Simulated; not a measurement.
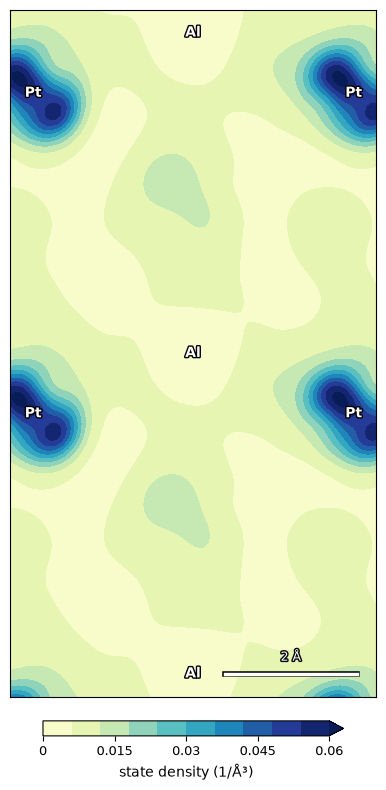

Figure 1: AlPt. Density of the Kohn–Sham states from −0.25 to +0.25 eV about the Fermi level (the states at the Fermi level), scaled to one electron a cell: a map on the (010) plane of the conventional cell.

Space group P2_13; the calculation finds a residual pressure of about 4 GPa at this fixed cell. Spin-orbit coupling, left out here, splits and shifts the levels of such heavy elements, by tenths of an eV up to several eV. The cell comes from a database of computed structures, not from a measurement.

All numbers below come from an electronic-structure code, DFT PBE, scalar-relativistic, plane waves, PAW.

In a PAW calculation such maps are meaningful between the atoms, not at the nuclei.

**Which atoms and orbitals make up these states?**

Löwdin projections on the PAW files' atomic orbitals give Al 3p (50 %), Pt 5d (35 %) and Al 3s (10 %). In space (atomic cells sized by Bader volumes) the density divides as Pt about 90 % and Al about 10 %. The two measures disagree here: the projection uses a minimal set of atomic orbitals, while the spatial cells share out diffuse density by volume.

Cost of the run: 11 s on 2 threads of Arm Neoverse V2, with other jobs on the host, peak memory 0.5 GiB.
